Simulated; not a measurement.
# Mending a single-point calculation on PtSe$_{2}$

System: PtSe$_{2}$ (P3m1, 3 atoms in the cell).
Method of run A: DFT, PBE, dispersion d3bj, plane waves, PAW.

The structure derives from an entry of the Crystallography Open Database. Text and figures count atoms from 1; the logs count them from 0 in places.

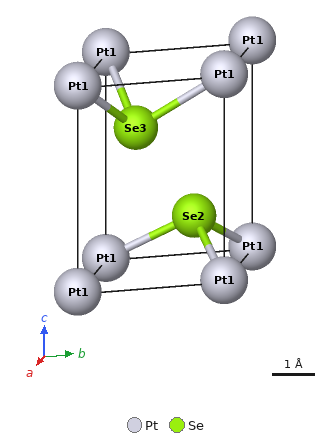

**Figure 1.** The structure as given in the input (ball-and-stick view of the cell of the calculation, seen slightly off an axis; atoms are numbered from 1 in the order of the input). Near neighbours in the crystal (not all of them lie inside the picture): Pt has 6 Se at 2.43 to 2.57 Å; Se has 3 Pt at 2.43 to 2.57 Å.

**Input, run A**
```yaml
crystal:
  lattice:
    - [3.7240006046, 0.0, 0.0]
    - [-1.8620003023, 3.2250791273, 0.0]
    - [0.0, 0.0, 5.062]
  atomss:
    - { symbol: Pt, position: [0.0, 0.0, 0.0119954102] }
    - { symbol: Se, position: [0.3333333333, 0.6666666667, 0.2351837218] }
    - { symbol: Se, position: [0.6666666667, 0.3333333333, 0.7351837218] }
basis:
  ecutwfc: 420
kpoints:
  mp_grid: { grid: [12, 12, 10] }
hamiltonian:
  xc: pbe
  dispersion: d3bj
scf:
  occupations: { method: gaussian, width: 0.15 }
  max_iter: 80
output:
  forces: true
  eigenvalues: true
  stress: true
```

Launched with:
```bash
dft run input.yaml --threads 2 --pin off --max-ram 5120MiB --backend cpu --events-out ev --progress --plain --runs-dir out
```

Hardware: 2 threads of Arm Neoverse V2, 24 GiB of memory available, shared host.

**Output (run A)**
```
Error: YAML parse error: error: line 6 column 3: unknown field `atomss`, expected one of checkpoint, saddle_side, structure_sha256, lattice, periodic, space_group, setting, atoms, reduce_to_primitive, conventional_axes, supercell, defects, symmetry, host
 --> <input>:6:3
  |
4 |     - [-1.8620003023, 3.2250791273, 0.0]
5 |     - [0.0, 0.0, 5.062]
6 |   atomss:
  |   ^ unknown field `atomss`, expected one of checkpoint, saddle_side, structure_sha256, lattice, periodic, space_group, setting, atoms, reduce_to_primitive, conventional_axes, supercell, defects, symmetry, host
7 |     - { symbol: Pt, position: [0.0, 0.0, 0.0119954102] }
8 |     - { symbol: Se, position: [0.3333333333, 0.6666666667, 0.235183…
  |
```

Diagnose this run and give a change of the input that cures it.

This input holds a deliberate fault: a misspelt key (`crystal.atoms`). The program refused the input: “YAML parse error: error: line 6 column 3: unknown field `atomss`, expected one of checkpoint, saddle_side, structure_sha256, lattice, periodic, space_group, setting, atoms, reduce_to_primitive, conventional_axes, supercell, defects, symmetry, host --> <input>:6:3 | 4 | - [-1.8620003023, 3.2250791273, 0.0] 5 | - [0.0, …”

A run of the same system that converges differs from this input as follows (lines with − go, lines with + come):
```diff
-  atomss:
+  atoms:
-  max_iter: 80
+  write_density: true
+  write_potential: true
+  elf: true
+  volumetric_format: npy
```

**Output, shortened to warnings, some set-up lines, iterations and results (run B)**
```
Basis set: ecut = 420 eV, 1205 PW (Γ), exchange–correlation on 50×50×72 points (8 copies of the dense FFT grid, shifted against one another)
Symmetry: 6 space group operations
k-points: 162 of 1440 (time reversal used)
Initial density: superposition of atomic densities (neutral atoms: chi_scale 0, normalization atom), corrected by the library's trained network
[...]
SCF iter   1: F=—  HF=-23463.533785 eV  |F-HF|=—  |Δ(HF+E_count)|=         —  Δρ=2.85e-3  dr2=3.60e-3  ethr=1.77e-3  ⟨swp⟩=5.2  Hψ=18420  notcnv=0
SCF iter   2: F=—  HF=-23463.535943 eV  |F-HF|=—  |Δ(HF+E_count)|=   2.16e-3  Δρ=1.42e-3  dr2=1.65e-3  ethr=7.19e-6  ⟨swp⟩=2.8  Hψ=10708  notcnv=0
SCF iter   3: F=—  HF=-23463.535473 eV  |F-HF|=—  |Δ(HF+E_count)|=   4.70e-4  Δρ=2.91e-4  dr2=5.68e-5  ethr=3.30e-6  ⟨swp⟩=2.0  Hψ=6522  notcnv=0
SCF iter   4: F=—  HF=-23463.535473 eV  |F-HF|=—  |Δ(HF+E_count)|=   1.19e-7  Δρ=6.31e-5  dr2=3.36e-6  ethr=1.14e-7  ⟨swp⟩=2.0  Hψ=8590  notcnv=0
SCF iter   5: F=—  HF=-23463.535473 eV  |F-HF|=—  |Δ(HF+E_count)|=   2.09e-7  Δρ=1.55e-5  dr2=1.65e-7  ethr=6.72e-9  ⟨swp⟩=2.0  Hψ=6538  notcnv=0
SCF iter   6: F=-23463.535473 eV  HF=-23463.535473 eV  |F-HF|=8.15e-9  |Δ(HF+E_count)|=   6.38e-8  Δρ=4.02e-6  dr2=7.17e-9  ethr=2.00e-10  ⟨swp⟩=10.2  Hψ=32015  notcnv=0
SCF 1 converged in 6 iterations: F = -23463.535473 eV  dr2 = 7.17e-9
SCF converged after 6 iterations
Free energy (F): -23463.535473 eV
Harris-Foulkes:  -23463.535473 eV  (|F-HF|=8.15e-9)
Internal energy: -23463.527497 eV  (E = F + TS)
E sigma→0 (E₀):  -23463.531485 eV
Entropy (-TS):   -0.007976 eV (-2.659 meV/atom)
Fermi energy:    13.309713 eV
--- Per-component energies (eV) ---
  E_band       = -959.107776
  E_kinetic    = 876.620525
  E_local      = -6796.600931  (includes V_loc(G=0)·N_el)
  E_nonlocal   = -990.332239
  E_hartree    = 3152.805756
  E_xc         = -471.402216
  E_vxc        = -500.886701  (∫ρ·V_xc dr)
  E_paw        = -13278.046047  (= ΣΔE_a)
  E_vpaw       = 146.480039  (= ΣTr[D̂ρ^β])
  E_aug_tail   = -0.000966  (compensation charges beyond the density's cutoff)
  E_ewald      = -5955.140043
  E_disp       = -1.431336  (pairwise vdW)
  E_smearing   = -0.007976  (= −TS)
  E_closure    = 0.000000  (closes the sum)
  Σ components = -23463.535473   (vs F -23463.535473, Δ=0.00e0)
--- Forces (eV/Å), atoms counted from 1 ---
  atom   1  Pt    -0.00000000    -0.00000000    -2.23000839
  atom   2  Se     0.00000000     0.00000000     1.83586824
  atom   3  Se     0.00000000     0.00000000     0.39414235
  max |Σ_I F_I| component: 2.20e-6 eV/Å
--- Stress (GPa, compression-positive) ---
        5.254591       0.000000       0.000000
        0.000000       5.254591       0.000000
        0.000000       0.000000       1.965128
  P = ⅓ Tr σ = 4.1581 GPa (41.581 kbar)
```

**The two runs side by side**

```csv
quantity,run A,run B
outcome,refused,converged
free energy per atom (eV),–,−7821.1785
gap on the mesh (eV),–,0.00
pressure (GPa),–,4.16
volume per atom (Å³),–,20.27
largest force (eV/Å),–,2.230
SCF iterations,–,6
irreducible k-points,–,162
plane waves at Γ,–,1205
```

Notes on run B: Spin–orbit coupling is left out, which matters for Pt.
